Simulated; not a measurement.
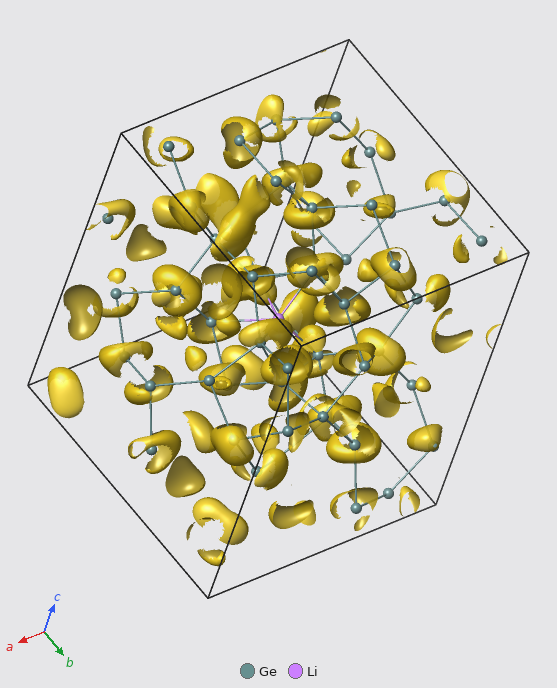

Interstitial Li in Ge (48-site supercell, charge +1 at the neutral defect's positions). Change of density from the neutral defect, for each electron removed, positive where density is lost: yellow surfaces at +0.002, none at −0.002 1/Å³, in the supercell (defect at the centre) seen at an oblique angle (the regions close to the nuclei are left out). Cores are masked to 0.8 Å (Ge) and 0.8 Å (Li).

Host space group P4_32_12; k mesh 2×2×2, Gaussian smearing of 0.05 eV; spin-polarised; the charge is compensated by a uniform background, with no correction for the cell's size. The whole host distorts in the relaxation (its database cell isn't a minimum at this level), so more than the defect changes. The Li atom has relaxed 2.2 Å away from where it was put; distances are from its end position. The defect started at one place with small seeded moments; other sites and spin states weren't tried.

Level of theory: DFT PBE, scalar-relativistic, plane waves, PAW.

In a PAW calculation such maps are meaningful between the atoms, not at the nuclei.

### Does the defect hold the charge?

The map is the change of the whole density, so it holds the host's screening as well as the carrier: under 10 % of it stands above the even share that like atoms far from the site hold, and about 10 % lies on the five atoms within 2.5 Å of the site, out of 49.
- Shares are sums over atomic cells sized by the Bader volumes.
- Neither charge state keeps a moment in this calculation; in the one with an odd electron count both spins share partly filled bands, which isn't shown to be the ground state.
- The neutral cell has no gap at its Fermi level: its highest electrons sit in a partly filled band, so moments needn't be whole; PBE's narrow gaps, its spreading of carriers and the small cell can add to this.

Timing: 4 timed runs behind this (inputs of 48 to 49 atoms) needed 8.1 s to 8.4 min of wall time each, on 8 threads of Intel Xeon 6975P-C (Granite Rapids). Launch command: `dft run input.yaml --threads 8 --pin off --max-ram 16384MiB --backend cpu --events-out ev --progress --plain --runs-dir out`. The machines were shared, and the program was a development build.
